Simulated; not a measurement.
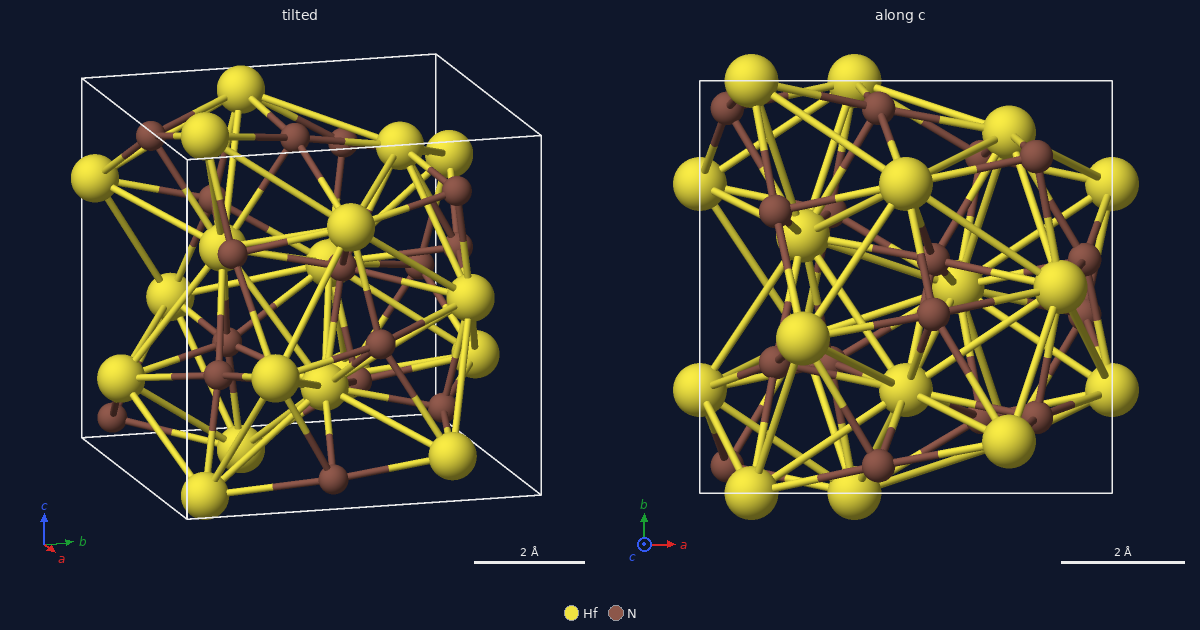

A ball-and-stick rendering, viewed slightly off an axis and along the c axis. The conventional unit cell is drawn as a box.

Hf3N4, space group I-43d (No. 220), a = 6.734 Å, b = 6.734 Å, c = 6.734 Å, α = 90.00°, β = 90.00°, γ = 90.00°. The structure was taken from a structure as deposited in the Crystallography Open Database. Earlier steps of the study, as a rule a relaxation of our own, may have changed the cell and positions, so they can lie some per cent off the listed ones. It went into a calculation with the program.

This one geometry was computed with an electronic-structure code (DFT, plane waves, PAW) at three levels of theory: PBEsol, PBE and r2SCAN.

### Which level gives the highest pressure at this volume, and what does that say about its equilibrium volume?

Highest: PBE (0.0 GPa), which points to the largest equilibrium volume. Lowest, with the smallest volume: PBEsol (-8.4 GPa). Levels within 0.5 GPa of each other can't be told apart.

### How does the band gap change with the level of theory?

PBEsol: a gap of 0.95 eV, direct; PBE: a gap of 1.04 eV, direct; r2SCAN: a gap of 1.38 eV, direct.

### Collect the results in a table.

| level | cutoff (eV) | k-mesh of the run's cell | gap (eV) | pressure (GPa) |
| --- | --- | --- | --- | --- |
| PBEsol | 420 | 6×6×6 | 0.95 | -8.4 |
| PBE | 420 | 6×6×6 | 1.04 | 0.0 |
| r2SCAN | 500 | 6×6×6 | 1.38 | -4.4 |

Gaps are taken on the k-mesh or band path of each run.

Wall time of the runs with 14 atoms in the input: PBE single point, 84 s; PBEsol single point, 1.7 min; r2SCAN single point, 2.5 min. They ran on 4 threads of Intel Xeon at 2.5 GHz (Skylake/Cascade Lake). Launch command: `dft run input.yaml --threads 4 --pin off --max-ram 10240MiB --backend cpu --events-out ev --progress --plain --runs-dir out`. Each time covers all that its run computed. The hosts were shared, so the times are rough. The program was a development build.
